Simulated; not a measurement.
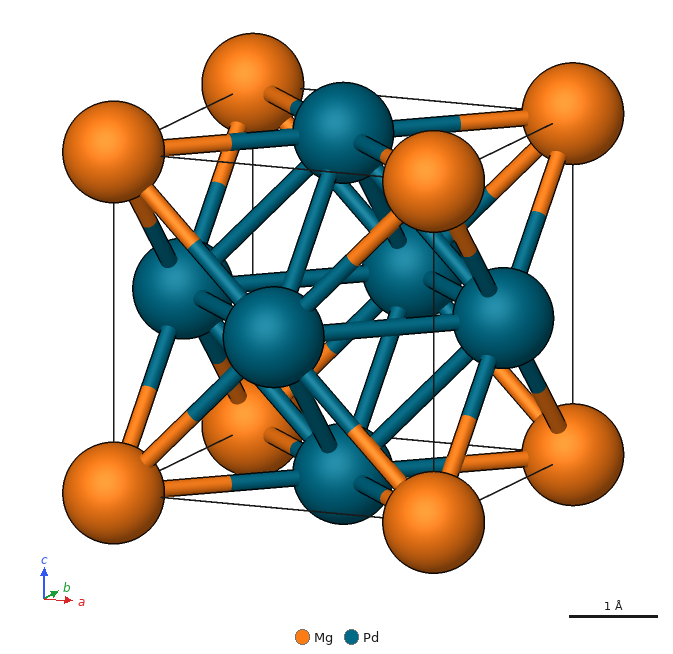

Ball-and-stick representation of a periodic structure, projected slightly off an axis. The frame is the conventional unit cell; atoms at its boundary are shown with their periodic copies. Cell: a = 3.97 Å, b = 3.97 Å, c = 3.97 Å, α = 90.00°, β = 90.00°, γ = 90.00°.

Source of the structure: a structure listed in the Materials Project. Earlier steps of the study may have refined or changed the cell and positions. It was run through an electronic-structure code as a DFT input.

Describe the arrangement of the atoms.

Answer. The material is MgPd$_{3}$. The structure has Pm-3m (No. 221) symmetry and a primitive cubic lattice. Among the common structure types it is Cu₃Au (L1₂) type. One cell contains 1 Mg, 3 Pd, 4 atoms in all. The coordination shell of Mg holds twelve Pd in a cuboctahedral arrangement at about 2.8 Å. Pd is linked to eight Pd and four Mg in a cuboctahedral arrangement (about 2.8 Å to Pd, 2.8 Å to Mg). The bonds build a three-dimensional framework.

Level of theory and settings: unnamed code, DFT PBEsol, scalar-relativistic, plane waves, PAW, E_cut = 420 eV, Brillouin-zone sampling on a 10×10×10 mesh, Gaussian smearing of 0.1 eV, no spin polarisation.

How large a gap does the method give, if there is one?

Answer. No gap: in this calculation bands cross the Fermi level.

Predict the Bader charges.

Answer. Mg +1.58 e; Pd -0.53 e.

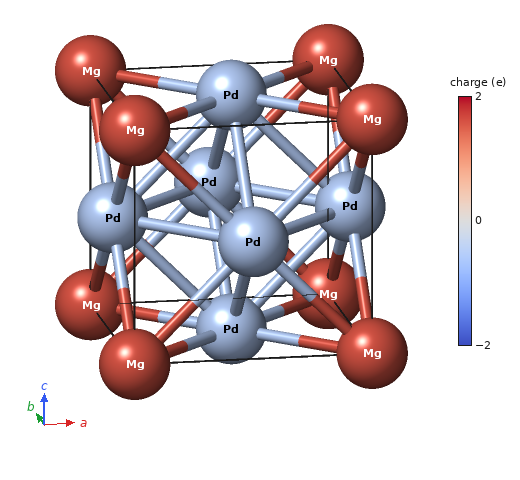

The atoms coloured by those charges. The run's cell of 4 atoms is drawn.

Is the structure relaxed at this level of theory?

Answer. No. All forces vanish to within 0.01 eV/Å. The pressure is -6.5 GPa, so the cell would contract.

Timing: the PBEsol single point behind this (4 atoms in its input) needed 19 s (wall time) on one thread (processor not recorded). Command: `dft run input.yaml --threads 1 --pin off --max-ram 2560MiB --backend cpu --events-out ev --progress --plain --runs-dir out`. The program was a development build.
